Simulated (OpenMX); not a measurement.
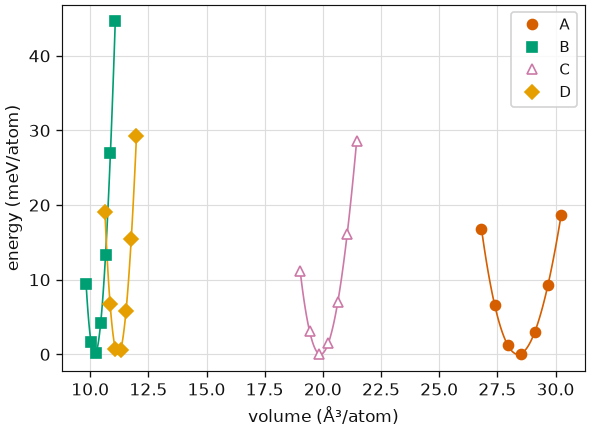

Plotted: energy against volume, with one curve for each compound, for AlN, GaN, GaP and InAs (all in space group P6_3mc (No. 186)). The labels are replaced by letters.

Computed with OpenMX 3.8.5: DFT in numerical atomic orbitals with pseudopotentials, no spin polarisation; energies at scaled volumes of the given cell, shape and fractions fixed, counted from the fit's minimum, third-order Birch-Murnaghan fit. Level: LDA.

occupations Fermi–Dirac; smearing width 0.05 eV; potentials OpenMX 2013 LDA set.

Q: Which letter stands for which compound?

A: A: InAs; B: AlN; C: GaP; D: GaN.

Limits of the calculation: few d functions beyond semicore (InAs, GaP, GaN); the atomic fractions, and in a volume scan the shape, are frozen while scaling, which makes layered, chain and framework solids too stiff.

Run times: 28 of the runs behind this (LDA single point; inputs of 4 atoms) needed 1.7 to 5 min of wall time each (median 2.9 min), on one thread of various AMD EPYC, Arm Neoverse and Intel Xeon processors. The hosts were shared with other jobs, which can slow a run.
